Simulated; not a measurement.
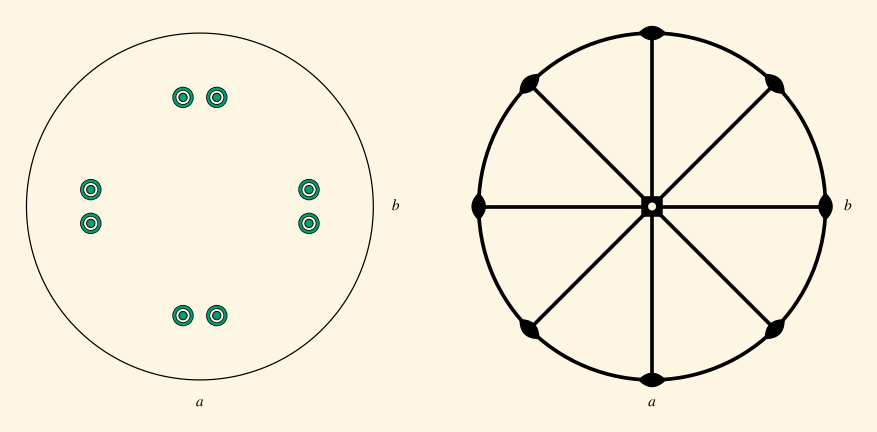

Stereographic projection: filled dots lie in the upper hemisphere, open rings in the lower; heavy lines are mirror planes (a heavy rim: a mirror in the plane of the page); lens, triangle, square and hexagon are 2-, 3-, 4- and 6-fold axes, a lens in an open square is −4, a triangle in an open hexagon −6; thin dashed diameters join the ends of axes that lie in the page; a small open circle marks inversion. The c axis points at the viewer. Left: one general form; right: the symmetry elements. Computed from the symmetry operations of a computed or model structure of composition CaGe2Pd2.

### Which point group is this?

4/mmm (D4h), order 16, tetragonal system: one fourfold axis, four twofold axes, five mirror planes, an inversion centre.

### Which physical properties does it allow?

It is centrosymmetric, so neither piezoelectric nor pyroelectric; it is not chiral.

Cost: the PBE cell relaxation behind this (5 atoms in its input) took 3.6 min on one thread of Arm Neoverse V1. The host was shared, so the time is rough. The program was a development build.
